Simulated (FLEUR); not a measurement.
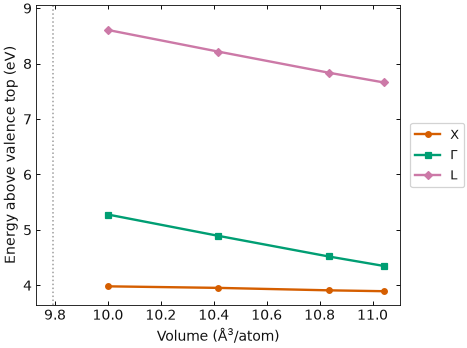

Lowest conduction level at each named k point, counted from the valence-band top at Γ. One run is left out (dotted line).

System: zincblende AlN, space group F-43m (No. 216), 2 atoms in the primitive cell. The cell is scaled uniformly. Level of theory: r2SCAN, all-electron, no spin polarisation, no spin-orbit coupling, 10×10×10 k mesh; code FLEUR.

| volume | X (eV) | Γ (eV) | L (eV) |
| --- | --- | --- | --- |
| 10.00 Å³/atom | 3.98 | 5.28 | 8.61 |
| 10.42 Å³/atom | 3.95 | 4.89 | 8.22 |
| 10.83 Å³/atom | 3.91 | 4.52 | 7.84 |
| 11.04 Å³/atom | 3.89 | 4.35 | 7.66 |

### Fill in the row for 9.79 Å³/atom.

Fits through the other points against the logarithm of the volume give 4.00 eV at X, 5.47 eV at Γ and 8.81 eV at L (straight lines). The run itself gives 3.99, 5.48 and 8.81 eV, within 0.01 eV of the estimates.

The meta-GGA is that of a development version, with a GGA for the radial functions and cores and without core tails. LDA, GGA and most meta-GGA functionals understate gaps. The usual form of AlN is wurtzite.

Timing: 5 timed runs behind this (r2SCAN equation of state; inputs of 2 atoms) took 45 to 58 s of wall time each (median 50 s), on one thread of Intel Xeon 6975P-C (Granite Rapids). Launch command: `inpgen -f crystal.txt -profile fastHighL; fleur_MPI`. The hosts were shared with other jobs.
